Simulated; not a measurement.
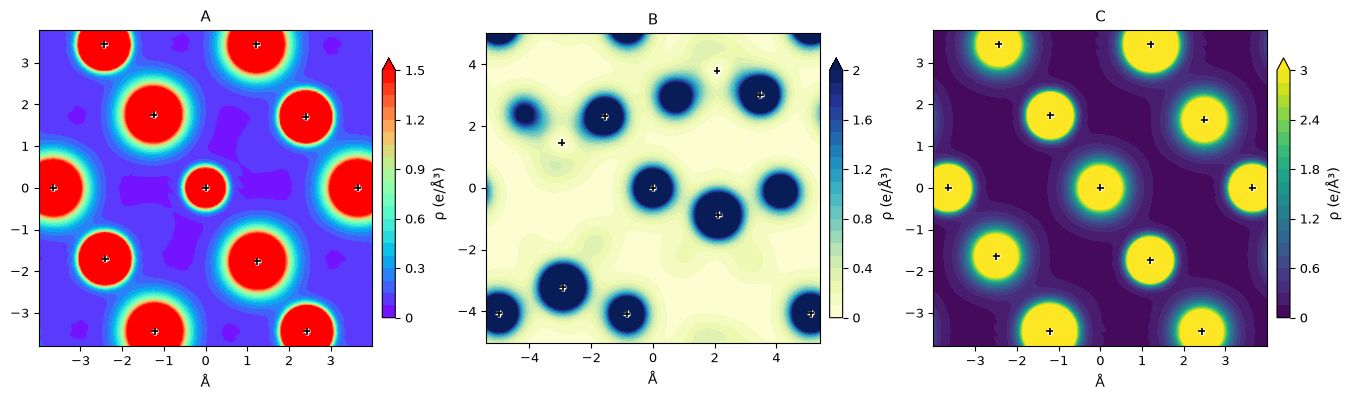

The valence electron density of 3 systems, each on a plane through atoms (crosses mark nuclei in the plane).

The calculation used an electronic-structure code, DFT PBEsol, scalar-relativistic, plane waves, PAW.

System 1: Zr₅Si₆O₂₄ (cell charge −1, with a compensating background) (cell with a defect), the (110) plane of the calculation cell. Spin-polarised.

System 2: Mg₁₅CuO₁₆ (cell charge −1, with a compensating background) (cell with a defect), the (101̄) plane of the calculation cell. Computed without spin polarisation.

System 3: LiMg₁₅O₁₆ (cell with a defect), the (011̄) plane of the calculation cell. Spin-polarised.

```
CELL_PARAMETERS angstrom
4.21405 4.21405 4.21405
-4.21405 -4.21405 4.21405
4.21405 -4.21405 -4.21405
ATOMIC_POSITIONS crystal
Li 0.75000 0.25000 0.00000
Mg 0.99736 0.00264 0.00000
Mg 0.75000 0.49736 0.75264
Mg 0.99736 0.25000 0.75264
Mg 0.25527 0.00264 0.75264
Mg 0.25000 0.75000 0.00000
Mg 0.50264 0.49736 0.00000
Mg 0.75000 0.00264 0.24736
Mg 0.75000 0.75000 0.50000
Mg 0.99736 0.49736 0.49473
Mg 0.25000 0.25000 0.50000
Mg 0.50264 0.00264 0.50527
Mg 0.50264 0.75527 0.75264
Mg 0.99736 0.74473 0.24736
Mg 0.24473 0.49736 0.24736
Mg 0.50264 0.25000 0.24736
O 0.49471 0.25000 0.74471
O 0.75000 0.99471 0.74471
O 0.50000 0.50000 0.50000
O 0.75000 0.25000 0.50000
O 0.00000 0.00000 0.50000
O 0.00000 0.75000 0.75000
O 0.25000 0.50000 0.75000
O 0.49471 0.99471 0.00000
O 0.50000 0.75000 0.25000
O 0.75000 0.50529 0.25529
O 0.00529 0.25000 0.25529
O 0.25000 0.00000 0.25000
O 0.25000 0.75000 0.50000
O 0.75000 0.75000 0.00000
O 0.00529 0.50529 0.00000
O 0.25000 0.25000 0.00000
```

> Which map belongs to which system?

Panel A is system 3, LiMg₁₅O₁₆: the plane holds Li, Mg and O. Mg–O (2.06 Å): ρ at the midpoint is about 0.37 e/Å³. Panel B is system 1, Zr₅Si₆O₂₄: the plane holds Zr, Si and O. Si–O (1.62 Å): ρ is about 1.3 e/Å³ halfway. Panel C is system 2, Mg₁₅CuO₁₆: the plane holds Cu, Mg and O. Mg–O (2.00 Å): ρ at the midpoint is about 0.42 e/Å³.

Cost: 3 timed runs behind this (PBEsol relaxation; inputs of 32 to 35 atoms) needed 6.9 to 49 s of wall time each, on 8 threads of Arm Neoverse V1 or Arm Neoverse V2. Launch command: `dft run input.yaml --threads 8 --pin off --max-ram 16384MiB --backend cpu --events-out ev --progress --plain --runs-dir out`. The hosts were shared, and the program was a development build.
